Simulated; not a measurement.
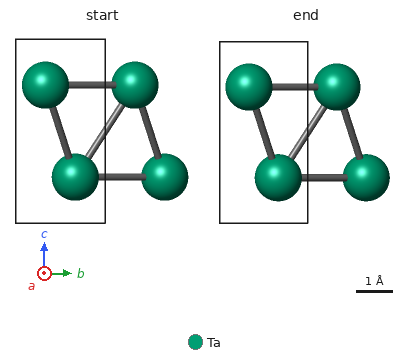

The structure of crystalline Ta (set up in P6_3/mmc) before (left) and after (right) a relaxation, at one scale.

The picture is a ball-and-stick view of the cell of the calculation, repeated 1 × 2 × 1 with one cell outlined, seen along the a axis.

The run lets cell and atoms move.

Theory: Kohn-Sham DFT of a periodic cell, PBEsol, built-in PAW.

Input
```yaml
crystal:
  lattice:
    - [2.9003720726, 0.0, 0.0]
    - [-1.4501860363, 2.5117958953, 0.0]
    - [0.0, 0.0, 5.166274]
  atoms:
    - { symbol: Ta, position: [0.3333333333, 0.6666666667, 0.25] }
    - { symbol: Ta, position: [0.6666666667, 0.3333333333, 0.75] }
hamiltonian:
  xc: pbesol
  pseudopotentials: { kind: paw }
kpoints:
  mp_grid: { grid: [11, 11, 5] }
scf:
  occupations: { method: fermi_dirac, width: 0.05 }
output:
  forces: true
  stress: true
  eigenvalues: true
relax:
  f_tol: 0.01
  max_steps: 40
  cell: { stress_tol: 0.05, p_target: 2.0 }
```

Command:
```bash
dft run input.yaml --threads 2 --pin off --max-ram 5632MiB --backend cpu --events-out ev --progress --plain --runs-dir out
```

### Describe what moved and what it gained.

Over 3 accepted moves (6 points after the start) the energy falls by 32.1 meV per cell of the calculation. With the target pressure of 2 GPa, the enthalpy E + pV changes by −54.2 meV per cell of the calculation. All forces vanish by symmetry, so only the cell relaxes. The pressure goes from −7.33 to 2.00 GPa. The line search rejected the trial step at point 1 of the run, counted from 0. At 2 points the geometry stayed and the basis and grid were re-selected for the new cell (energy shift of 0.5 meV per cell of the calculation at most each time). The atoms keep their places relative to the cell (all moves are under 0.005 Å). The drawn cell changes as follows: a = b 2.900 → 2.851 Å (−1.7 %), c 5.166 → 5.096 Å (−1.4 %); the volume changes by −4.7 %. Among the contacts that change: Ta–Ta 2.900 → 2.851 Å, Ta–Ta 3.078 → 3.033 Å. The space group stays P6_3/mmc (No. 194).

Run time: the PBEsol cell relaxation behind this (2 atoms in its input) took 5.2 s of wall time on 2 threads of AMD EPYC 7R13 (Zen 3), with a peak memory of 0.37 GiB. The host was shared, so the time is rough. The program was a development build.
